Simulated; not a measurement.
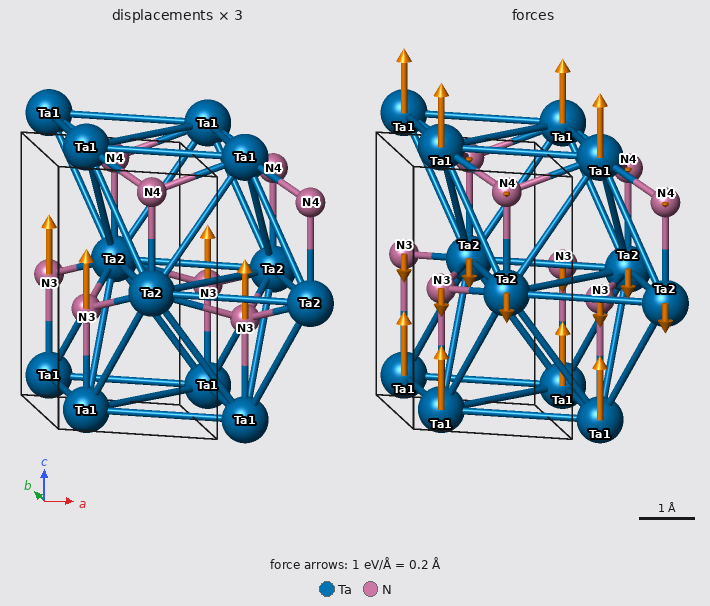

Left: a symmetric starting cell of TaN, with orange arrows for the displacements applied to it. Right: the displaced structure with the computed forces. The picture is a ball-and-stick view of the cell of the calculation, repeated 2 × 2 × 1 with one cell outlined, seen slightly off an axis.

The calculation used DFT PBEsol, scalar-relativistic, plane waves, PAW. (plane-wave cutoff 420 eV; k-point mesh 15 × 15 × 8; occupations gaussian; smearing width 0.1 eV; no spin polarisation)

Q: How do the forces relate to the distortion?

A: A single atom, N3, is moved by 0.37 Å along +c. No relaxation follows. The starting cell wasn't computed here and needn't be at equilibrium, so the pressure needn't be due to the change alone. The pressure is 138.0 GPa (not all of it need come from the change, since the unchanged cell can be under pressure at this level too). The principal stresses (compression positive) are 61.4 GPa along c and 176.4 GPa across it. The largest force is 6.1 eV/Å, on Ta1, along +c. The forces point partly back along the displacements (cosine −0.38). Some distances before and after: N–Ta 1.902 → 1.902 to 2.277 Å, N–Ta 1.850 → 1.771 to 1.850 Å. The space group (tolerance 0.01 Å) goes from P6_3mc (No. 186) to P3m1 (No. 156).

Timing: the PBEsol single point behind this (4 atoms in its input) took 13 s of wall time on one thread (processor not recorded). The program was a development build.
